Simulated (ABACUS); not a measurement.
# Electronic-structure run, with input and output: Al

- system: Al (Fm-3m, 1 atom in the cell)
- method: Kohn-Sham DFT of a periodic cell, M06-L, SG15 ONCV 1.2 PBE, no spin polarisation (ABACUS 3.10.1)

The structure derives from an entry of the Crystallography Open Database. It belongs to a series of runs on one base structure; here: bands on the converged density.

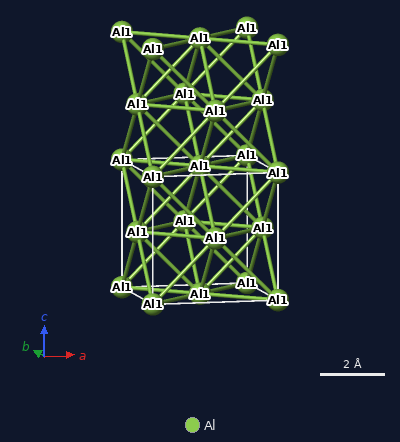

**Figure 1.** The structure (ball-and-stick view of the cell 4 times as large as that of the calculation, set on its symmetry axes, repeated 1 × 1 × 2, seen slightly off an axis; atoms are numbered from 1 in the order of the input).

### Results in brief

```csv
quantity,value
outcome,converged
space group (tolerance 0.01 Å),Fm-3m (225)
electrons treated,11
Fermi energy of the self-consistent step,10.971 eV
hardware,"4 threads of Intel Xeon (Sapphire Rapids), 16 GiB of memory available, shared host"
wall time,11 s (CPU time 43 s)
peak memory,0.36 GiB
```

### Input
```
INPUT_PARAMETERS
suffix              Al
calculation         nscf
basis_type          pw
pseudo_dir          ./
symmetry            -1
dft_functional      MGGA_X_M06_L+MGGA_C_M06_L
ecutwfc             69.0
pseudo_rcut         10
nspin               1
nbands              16
ks_solver           dav
smearing_method     fd
smearing_sigma      0.00367493
scf_thr             1e-08
scf_nmax            100
mixing_type         broyden
mixing_beta         0.7
mixing_tau          1
init_chg            file
pw_diag_thr         1e-07
out_band            1
kpar                4
```

### File STRU
```
ATOMIC_SPECIES
Al 26.9815 Al_ONCV_PBE-1.2.upf

LATTICE_CONSTANT
1.8897261246

LATTICE_VECTORS
2.8635066900 0.0000000000 0.0000000000
1.4317533450 2.4798695374 0.0000000000
1.4317533450 0.8266231791 2.3380434218

ATOMIC_POSITIONS
Direct

Al
0.0
1
0.0000000000 0.0000000000 0.0000000000 1 1 1
```

### File KPT
```
K_POINTS
12
Line
0.00000000 0.00000000 0.00000000 10 // G
0.50000000 0.00000000 0.50000000 10 // X
0.50000000 0.25000000 0.75000000 10 // W
0.37500000 0.37500000 0.75000000 10 // K
0.00000000 0.00000000 0.00000000 10 // G
0.50000000 0.50000000 0.50000000 10 // L
0.62500000 0.25000000 0.62500000 10 // U
0.50000000 0.25000000 0.75000000 10 // W
0.50000000 0.50000000 0.50000000 10 // L
0.37500000 0.37500000 0.75000000 1 // K
0.62500000 0.25000000 0.62500000 10 // U
0.50000000 0.00000000 0.50000000 1 // X
```

Launched with:
```bash
OMP_NUM_THREADS=1 mpirun -np 4 abacus > log
```

### Output
```
ABACUS v3.10.1

               Atomic-orbital Based Ab-initio Computation at UStc

 ------------------------------------------------------------------------------------

 READING GENERAL INFORMATION
                           global_out_dir = OUT.Al/
                           global_in_card = INPUT
                               pseudo_dir = ./
                              orbital_dir =
                                    DSIZE = 4
                                    GSIZE = 1

 READING UNITCELL INFORMATION
                                    ntype = 1
                  lattice constant (Bohr) = 1.88973
              lattice constant (Angstrom) = 1

 READING ATOM TYPE 1
                               atom label = Al
                      L=0, number of zeta = 1
                      L=1, number of zeta = 1
                      L=2, number of zeta = 1
             number of atom for this type = 1

                        TOTAL ATOM NUMBER = 1
DIRECT COORDINATES
    atom                   x                   y                   z     mag                  vx                  vy                  vz
taud_Al1            0.0000000000        0.0000000000        0.0000000000  0.0000        0.0000000000        0.0000000000        0.0000000000

                          Volume (Bohr^3) = 112.041
                             Volume (A^3) = 16.6027

 Lattice vectors: (Cartesian coordinate: in unit of a_0)
             +2.86351                  +0                  +0
             +1.43175            +2.47987                  +0
             +1.43175           +0.826623            +2.33804
 Reciprocal vectors: (Cartesian coordinate: in unit of 2 pi/a_0)
            +0.349222           -0.201624           -0.142569
                   -0           +0.403247           -0.142569
                   +0                  -0           +0.427708
 The esolver type has been set to : ksdft_pw

                PAO radial cut off (Bohr) = 10

 Read in pseudopotential file is Al_ONCV_PBE-1.2.upf
                     pseudopotential type = NC
          exchange-correlation functional = PBE
                 nonlocal core correction = 0
                        valence electrons = 11
                                     lmax = 1
                           number of zeta = 0
                     number of projectors = 4
                           L of projector = 0
                           L of projector = 0
                           L of projector = 1
                           L of projector = 1
 XC functional updated to : MGGA_X_M06_L+MGGA_C_M06_L
          exchange-correlation functional = MGGA_X_M06_L+MGGA_C_M06_L
     initial pseudo atomic orbital number = 0

 SETUP THE ELECTRONS NUMBER
            electron number of element Al = 11
      total electron number of element Al = 11
            AUTOSET number of electrons:  = 11
                           occupied bands = 6
                                   NBANDS = 16
                                   NLOCAL = 9

%%%%%%%%%%%%%%%%%%%%%%%%%%%%%%%%%%%%%%%%%%%%%%%%%%%%%%%%%%%%%%%%%%%%%%%%%%%%%%%%%%%%%%%%%%%%%%%%%%%%%%%%%%
 Warning: the number of valence electrons in pseudopotential > 3 for Al: [Ne] 3s2 3p1
 Pseudopotentials with additional electrons can yield (more) accurate outcomes, but may be less efficient.
 If you're confident that your chosen pseudopotential is appropriate, you can safely ignore this warning.
%%%%%%%%%%%%%%%%%%%%%%%%%%%%%%%%%%%%%%%%%%%%%%%%%%%%%%%%%%%%%%%%%%%%%%%%%%%%%%%%%%%%%%%%%%%%%%%%%%%%%%%%%%

 SETUP THE PLANE WAVE BASIS
 energy cutoff for charge/potential (unit:Ry) = 276
            fft grid for charge/potential = [ 30, 30, 30 ]
                        fft grid division = [ 1, 1, 1 ]
        big fft grid for charge/potential = [ 30, 30, 30 ]
                                     nbxx = 27000
                                     nrxx = 27000

 SETUP PLANE WAVES FOR CHARGE/POTENTIAL
                    number of plane waves = 8657
                         number of sticks = 559

 PARALLEL PW FOR CHARGE/POTENTIAL
     PROC   COLUMNS(POT)             PW
        1            559           8657
 --------------- sum -------------------
        1            559           8657
                            number of |g| = 139
                                  max |g| = 24.879
                                  min |g| = 0

----------- Double Check Mixing Parameters Begin ------------
mixing_type: broyden
mixing_beta: 0.7
mixing_gg0: 1
mixing_gg0_min: 0.1
mixing_ndim: 8
----------- Double Check Mixing Parameters End ------------

 SETUP K-POINTS
                                    nspin = 1
                                   nkstot = 102
K-POINTS DIRECT COORDINATES
 KPOINTS    DIRECT_X    DIRECT_Y    DIRECT_Z  WEIGHT
       1  0.00000000  0.00000000  0.00000000  1.0000
       2  0.05000000  0.00000000  0.05000000  1.0000
       3  0.10000000  0.00000000  0.10000000  1.0000
       4  0.15000000  0.00000000  0.15000000  1.0000
       5  0.20000000  0.00000000  0.20000000  1.0000
       6  0.25000000  0.00000000  0.25000000  1.0000
       7  0.30000000  0.00000000  0.30000000  1.0000
       8  0.35000000  0.00000000  0.35000000  1.0000
       9  0.40000000  0.00000000  0.40000000  1.0000
      10  0.45000000  0.00000000  0.45000000  1.0000
      11  0.50000000  0.00000000  0.50000000  1.0000
      12  0.50000000  0.02500000  0.52500000  1.0000
      13  0.50000000  0.05000000  0.55000000  1.0000
      14  0.50000000  0.07500000  0.57500000  1.0000
      15  0.50000000  0.10000000  0.60000000  1.0000
      16  0.50000000  0.12500000  0.62500000  1.0000
      17  0.50000000  0.15000000  0.65000000  1.0000
      18  0.50000000  0.17500000  0.67500000  1.0000
      19  0.50000000  0.20000000  0.70000000  1.0000
      20  0.50000000  0.22500000  0.72500000  1.0000
      21  0.50000000  0.25000000  0.75000000  1.0000
      22  0.48750000  0.26250000  0.75000000  1.0000
      23  0.47500000  0.27500000  0.75000000  1.0000
      24  0.46250000  0.28750000  0.75000000  1.0000
      25  0.45000000  0.30000000  0.75000000  1.0000
      26  0.43750000  0.31250000  0.75000000  1.0000
      27  0.42500000  0.32500000  0.75000000  1.0000
      28  0.41250000  0.33750000  0.75000000  1.0000
      29  0.40000000  0.35000000  0.75000000  1.0000
      30  0.38750000  0.36250000  0.75000000  1.0000
[... 72 further k points ...]

           k-point number in this process = 26
       minimum distributed K point number = 25

[... K-POINTS CARTESIAN COORDINATES: 26 rows ...]

[... K-POINTS DIRECT COORDINATES: 26 rows ...]

 SETUP PLANE WAVES FOR WAVE FUNCTIONS
     energy cutoff for wavefunc (unit:Ry) = 69
              fft grid for wave functions = [ 30, 30, 30 ]
                    number of plane waves = 1459
                         number of sticks = 163

 PARALLEL PW FOR WAVE FUNCTIONS
     PROC   COLUMNS(POT)             PW
        1            163           1459
 --------------- sum -------------------
        1            163           1459

 SETUP NONLOCAL PSEUDOPOTENTIALS IN PLANE WAVE BASIS
 Al non-local projectors:
 projector 1 L=0
 projector 2 L=0
 projector 3 L=1
 projector 4 L=1
      TOTAL NUMBER OF NONLOCAL PROJECTORS = 8

 Init Non-Local PseudoPotential table :
 Init Non-Local-Pseudopotential done.

                                     npwx = 1106

 -------------------------------------------
 NONSELF-CONSISTENT
 -------------------------------------------
                                 init_chg = file
 try to read charge from file
 Read in the charge density: OUT.Al//Al-CHARGE-DENSITY.restart
 try to read kinetic energy density from file
 Read in the kinetic energy density: OUT.Al//Al-TAU-DENSITY.restart

 PW ALGORITHM --------------- ION=   1  ELEC=   1--------------------------------
 k(1/102) Iter steps (avg)=10 threshold=1e-07
 k(2/102) Iter steps (avg)=17 threshold=1e-07
 k(3/102) Iter steps (avg)=14 threshold=1e-07
 k(4/102) Iter steps (avg)=14 threshold=1e-07
 k(5/102) Iter steps (avg)=12 threshold=1e-07
 k(6/102) Iter steps (avg)=19 threshold=1e-07
 k(7/102) Iter steps (avg)=22 threshold=1e-07
 k(8/102) Iter steps (avg)=21 threshold=1e-07
 k(9/102) Iter steps (avg)=19 threshold=1e-07
 k(10/102) Iter steps (avg)=20 threshold=1e-07
 k(11/102) Iter steps (avg)=22 threshold=1e-07
 k(12/102) Iter steps (avg)=21 threshold=1e-07
 k(13/102) Iter steps (avg)=19 threshold=1e-07
 k(14/102) Iter steps (avg)=20 threshold=1e-07
 k(15/102) Iter steps (avg)=20 threshold=1e-07
 k(16/102) Iter steps (avg)=20 threshold=1e-07
 k(17/102) Iter steps (avg)=21 threshold=1e-07
 k(18/102) Iter steps (avg)=21 threshold=1e-07
 k(19/102) Iter steps (avg)=25 threshold=1e-07
 k(20/102) Iter steps (avg)=22 threshold=1e-07
 k(21/102) Iter steps (avg)=22 threshold=1e-07
 k(22/102) Iter steps (avg)=25 threshold=1e-07
 k(23/102) Iter steps (avg)=21 threshold=1e-07
 k(24/102) Iter steps (avg)=24 threshold=1e-07
 k(25/102) Iter steps (avg)=20 threshold=1e-07
 k(26/102) Iter steps (avg)=22 threshold=1e-07
[... levels at 26 k points of this process ...]

 Density error is 0.00000000000
                          Error Threshold = 1.00000000000e-07
----------------------------------------------------------
     Energy           Rydberg                 eV
----------------------------------------------------------
 E_KohnSham     -138.4282732259      -1883.4132801732
 E_KS(sigma->0) -138.4279095653      -1883.4083323163
 E_Harris       -138.4282732259      -1883.4132801732
 E_band         -37.0686549734       -504.3449248339
 E_one_elec     -84.5741705343       -1150.6906228895
 E_Hartree      34.4695645317        468.9824852105
 E_xc           -15.8293546613       -215.3694190572
 E_Ewald        -72.4935852408       -986.3258277232
 E_entropy(-TS) -0.0007273213        -0.0098957137
 E_descf        0.0000000000         0.0000000000
 E_exx          0.0000000000         0.0000000000
 E_Fermi        0.7147360653         9.7244830536
----------------------------------------------------------

 charge density convergence is achieved
 final etot is -1883.4132802 eV
 EFERMI = 9.7244830536 eV

 STATE ENERGY(eV) AND OCCUPATIONS    NSPIN == 1
 1/26 kpoint (Cartesian) = 0.0000 0.0000 0.0000 (1067 pws)
       1       -96.2589      0.0196078
       2       -55.5051      0.0196078
       3       -55.5051      0.0196078
       4       -55.5051      0.0196078
       5      -0.407899      0.0196078
       6        23.5744        0.00000
       7        23.5744        0.00000
       8        23.5744        0.00000
       9        25.9421        0.00000
      10        25.9421        0.00000
      11        25.9421        0.00000
      12        27.4917        0.00000
      13        30.8807        0.00000
      14        30.8807        0.00000
      15        32.6572        0.00000
      16        35.8246        0.00000

 2/26 kpoint (Cartesian) = 0.017461 -0.010081 0.014257 (1071 pws)
       1       -96.2589      0.0196078
       2       -55.5056      0.0196078
       3       -55.5053      0.0196078
       4       -55.5053      0.0196078
       5      -0.315820      0.0196078
       6        22.8555        0.00000
       7        22.8555        0.00000
       8        22.9149        0.00000
       9        25.6701        0.00000
      10        26.8066        0.00000
      11        26.8066        0.00000
      12        28.3372        0.00000
      13        29.6438        0.00000
      14        30.9672        0.00000
      15        32.8061        0.00000
      16        35.9173        0.00000

 3/26 kpoint (Cartesian) = 0.034922 -0.020162 0.028514 (1074 pws)
       1       -96.2587      0.0196078
       2       -55.5070      0.0196078
       3       -55.5059      0.0196078
       4       -55.5059      0.0196078
       5     -0.0399672      0.0196078
       6        21.6754        0.00000
       7        21.6797        0.00000
       8        21.6797        0.00000
       9        24.9804        0.00000
      10        27.2123        0.00000
      11        28.4105        0.00000
      12        28.4105        0.00000
      13        30.1346        0.00000
      14        31.2261        0.00000
      15        33.5614        0.00000
      16        36.2026        0.00000

 4/26 kpoint (Cartesian) = 0.052383 -0.030244 0.042771 (1074 pws)
       1       -96.2584      0.0196078
       2       -55.5092      0.0196078
       3       -55.5068      0.0196078
       4       -55.5068      0.0196078
       5       0.418556      0.0196078
       6        20.4160        0.00000
       7        20.5515        0.00000
       8        20.5515        0.00000
       9        23.9754        0.00000
      10        24.7218        0.00000
      11        30.2193        0.00000
      12        30.2193        0.00000
      13        31.6555        0.00000
      14        32.3233        0.00000
      15        34.6597        0.00000
      16        36.7060        0.00000

 5/26 kpoint (Cartesian) = 0.069844 -0.040325 0.057028 (1070 pws)
       1       -96.2579      0.0196078
       2       -55.5119      0.0196078
       3       -55.5079      0.0196078
       4       -55.5079      0.0196078
       5        1.05788      0.0196078
       6        19.2736    2.23864e-85
       7        19.5503    8.83751e-88
       8        19.5503    8.83751e-88
       9        21.8091        0.00000
      10        23.3923        0.00000
      11        32.0865        0.00000
      12        32.0865        0.00000
      13        32.2512        0.00000
      14        34.7661        0.00000
      15        35.9389        0.00000
      16        37.4849        0.00000

 6/26 kpoint (Cartesian) = 0.087306 -0.050406 0.071285 (1094 pws)
       1       -96.2579      0.0196078
       2       -55.5149      0.0196078
       3       -55.5091      0.0196078
       4       -55.5091      0.0196078
       5        1.87526      0.0196078
       6        18.2871    8.28033e-77
       7        18.6955    2.35172e-80
       8        18.6955    2.35172e-80
       9        19.3164    9.50655e-86
      10        22.5385        0.00000
      11        33.0051        0.00000
      12        33.8713        0.00000
      13        33.8713        0.00000
      14        37.3406        0.00000
      15        37.4224        0.00000
      16        38.6410        0.00000

[... levels at 20 further k points ...]

 --------------------------------------------
 !FINAL_ETOT_IS -1883.413280173194 eV
 --------------------------------------------

 Output bands in file: OUT.Al/BANDS_1.dat
```

### Standard output
```
ABACUS v3.10.1

               Atomic-orbital Based Ab-initio Computation at UStc

 dft_functional readin is: MGGA_X_M06_L+MGGA_C_M06_L
 dft_functional in pseudopot file is: PBE
 Please make sure this is what you need

%%%%%%%%%%%%%%%%%%%%%%%%%%%%%%%%%%%%%%%%%%%%%%%%%%%%%%%%%%%%%%%%%%%%%%%%%%%%%%%%%%%%%%%%%%%%%%%%%%%%%%%%%
 Warning: the number of valence electrons in pseudopotential > 3 for Al: [Ne] 3s2 3p1
 Pseudopotentials with additional electrons can yield (more) accurate outcomes, but may be less efficient.
 If you're confident that your chosen pseudopotential is appropriate, you can safely ignore this warning.
%%%%%%%%%%%%%%%%%%%%%%%%%%%%%%%%%%%%%%%%%%%%%%%%%%%%%%%%%%%%%%%%%%%%%%%%%%%%%%%%%%%%%%%%%%%%%%%%%%%%%%%%%

 UNIFORM GRID DIM        : 30 * 30 * 30
 UNIFORM GRID DIM(BIG)   : 30 * 30 * 30
func,idMGGA_X_M06_L 203
func,idMGGA_C_M06_L 233
 ---------------------------------------------------------
 ---------------------------------------------------------
 SPIN    KPOINTS         PROCESSORS  THREADS
 1       102             4           4
 ---------------------------------------------------------
 Use plane wave basis
 ---------------------------------------------------------
 ELEMENT NATOM       XC
 Al      1
 ---------------------------------------------------------
 Initial plane wave basis and FFT box
 ---------------------------------------------------------
 -------------------------------------------
 NONSELF-CONSISTENT :
 -------------------------------------------
 START CHARGE      : file
 ITER       ETOT/eV          EDIFF/eV         DRHO         DKIN     TIME/s
 DA1     -1.88341328e+03   0.00000000e+00   0.0000e+00   0.0000e+00  10.53
```
